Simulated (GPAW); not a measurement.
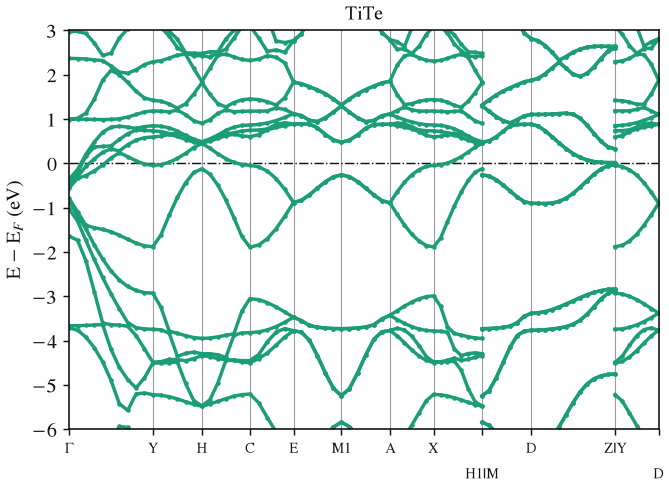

Band structure. Energies are counted from the Fermi level.

The material is TiTe, space group P2_1/m, 4 atoms in the cell; a = 3.84 Å, b = 3.86 Å, c = 6.40 Å, α = 90.00°, β = 90.00°, γ = 120.43°.

Method: PBEsol, PAW data sets generated in the run's folder for this functional, no spin polarisation, no spin-orbit coupling, 5×5×3 k mesh, 600 eV cutoff, Fermi-Dirac smearing of 0.05 eV (GPAW 26.7.0).

Is there a gap at the Fermi level?

Answer. A metal: 4 bands cross the Fermi level along this path.

Which levels at D lie nearest to the Fermi level?

Answer. At D the nearest levels lie 0.90 eV below and 0.88 eV above the Fermi level.

The k mesh is coarse (spacing up to 0.38 Å⁻¹), so the values aren't converged. Spin-orbit coupling is left out, which matters for Te. The cell is under a strain of −1 % (shear xy). Bands are joined in order of energy, so crossings between the computed points show as kinks or gaps. In reduced coordinates of the cell that was run, Y is (−0.5, 0.5, 0), H is (−0.667, 0.33, 0), C is (−0.5, 0, 0), E is (−0.5, 0, −0.5), M1 is (−0.333, −0.33, −0.5), A is (0, −0.5, −0.5), X is (0, −0.5, 0), H1 is (−0.333, −0.33, 0), M is (−0.667, 0.33, −0.5), D is (−0.5, 0.5, −0.5) and Z is (0, 0, −0.5).

Cost: the PBEsol band structure behind this (4 atoms in its input) took 2.8 min (wall time) on one thread of Arm Neoverse V2. The host was shared with other jobs, which can slow a run.
